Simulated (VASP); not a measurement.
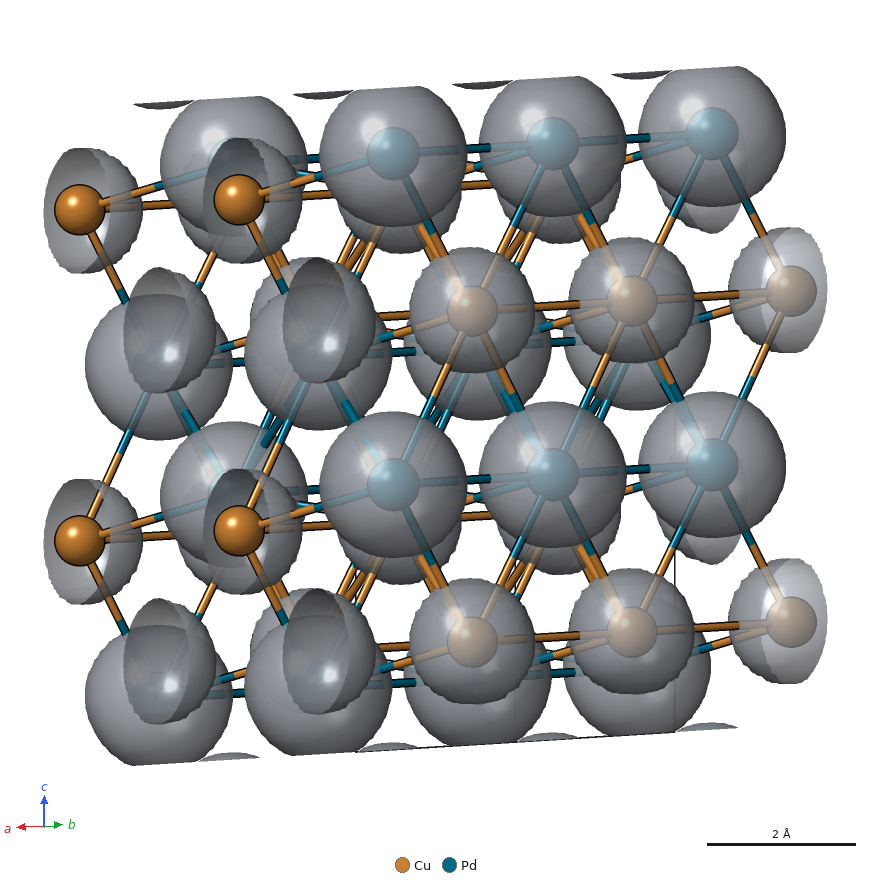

The picture shows: CuPd. Isosurface of the valence pseudo-density at 0.6 e/Å³ (grey), seen along [110]. Sticks mark near contacts.

Space group P2₁/m; changed on purpose from its base cell (Ti replaced by Cu, lengths x 0.944, strained and moved within the space group); not relaxed (largest force 0.5 eV/Å); computed pressure about 28 GPa in this cell.

Theory: VASP 6.6.1, Kohn-Sham DFT of a periodic cell, PBEsol, VASP PAW PBE potentials, recommended.

The density is the valence pseudo-density of a PAW calculation; it isn't the true density close to the nuclei.

```xyz
4
Lattice="2.5374 0.0000 -0.0262 0.0000 4.1371 0.0000 -0.2819 0.0000 4.4781" Properties=species:S:1:pos:R:3 pbc="T T T"
Cu   -0.0409    3.1029    1.3879
Cu    2.2964    1.0343    3.0640
Pd    1.0803    3.1029    3.5709
Pd    1.1753    1.0343    0.8810
```

**What does this surface tell about the bonding?**

At this value the density breaks into separate islands; it holds about 75 % of the electrons treated as valence. It bridges none of the near contacts. It is pinched off along the sampled Cu–Pd (2.45 Å), Pd–Pd (2.54 Å), Cu–Cu (2.54 Å) and Cu–Pd (2.50 Å) contacts. On the grid the lowest density along these lines, outside the cores, is 0.39 e/Å³ (Cu–Pd, 2.45 Å), 0.43 e/Å³ (Pd–Pd, 2.54 Å), 0.28 e/Å³ (Cu–Cu, 2.54 Å) and 0.36 e/Å³ (Cu–Pd, 2.50 Å).

Time and hardware: the PBEsol single point behind this (4 atoms in its input) took 5 min of wall time on one MPI rank of Intel Xeon 6975P-C (Granite Rapids). The command was `mpirun -np 1 vasp_std > vasp.out`. The host was shared, so the time is rough.
